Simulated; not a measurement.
```
Ga N
1.0
     4.82754    2.78718    5.24311
    -4.82754    2.78718    5.24311
     0.00000   -5.57436    5.24311
Ga N
17 18
Direct
  0.39133 0.72115 0.38891
  0.72135 0.05545 0.72458
  0.39135 0.05545 0.05459
  0.72134 0.39114 0.38890
  0.05566 0.72113 0.72460
  0.72161 0.72140 0.05486
  0.05485 0.05466 0.38811
  0.05566 0.39112 0.05460
  0.44232 0.77885 0.77558
  0.44280 0.11066 0.44410
  0.77905 0.44211 0.77558
  0.44232 0.44212 0.11230
  0.77814 0.77795 0.44468
  0.11086 0.11065 0.77606
  0.77814 0.11123 0.11140
  0.11084 0.44261 0.44411
  0.11142 0.77795 0.11140
  0.52828 0.52808 0.86152
  0.51455 0.84708 0.51379
  0.84728 0.18033 0.84781
  0.51455 0.18034 0.18052
  0.84727 0.51436 0.51379
  0.18053 0.84707 0.84781
  0.84776 0.84756 0.18101
  0.18078 0.18059 0.51404
  0.18053 0.51436 0.18053
  0.22060 0.58848 0.55386
  0.23716 0.90315 0.23659
  0.58869 0.22040 0.55384
  0.22062 0.22039 0.92193
  0.57007 0.56988 0.23709
  0.90336 0.90314 0.57041
  0.57009 0.90362 0.90332
  0.90334 0.23696 0.23660
  0.90384 0.56986 0.90333
```

Spin-polarised.

All numbers below come from an electronic-structure code, DFT PBE, scalar-relativistic, plane waves, PAW.

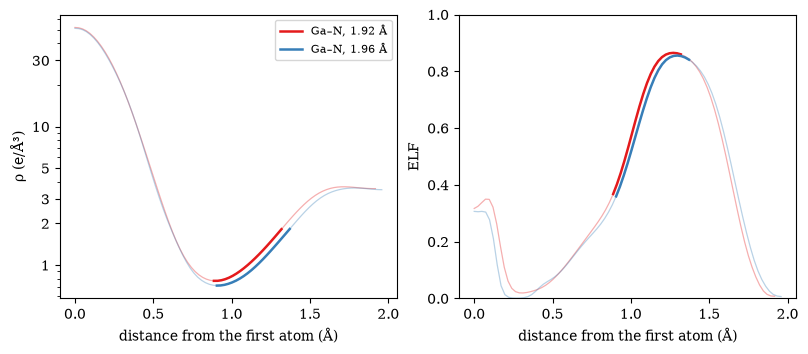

Ga₁₇N₁₈ (cell with a defect). Valence pseudo-density and ELF along straight lines between neighbouring atoms. Thin, pale parts lie inside the atomic spheres.

In a PAW calculation such maps are meaningful between the atoms, not at the nuclei.

**Compare the contacts.**

Ga–N (1.92 Å): ρ at the midpoint is about 0.79 e/Å³; the ELF peaks at about 0.85 in the valence shell of N, 0.6 Å from its nucleus, and is about 0.50 at the midpoint.
Ga–N (1.96 Å): the density is about 0.73 e/Å³ at the midpoint; the ELF peaks at about 0.85 in the valence shell of N, 0.7 Å from its nucleus, and is about 0.50 at the midpoint.

Cost: the PBE relaxation behind this (35 atoms in its input) took 1.9 min of wall time on 8 threads of Arm Neoverse V1, with a peak memory of 3.1 GiB. The command was `dft run input.yaml --threads 8 --pin off --max-ram 16384MiB --backend cpu --events-out ev --progress --plain --runs-dir out`. The host was shared, and the program was a development build.
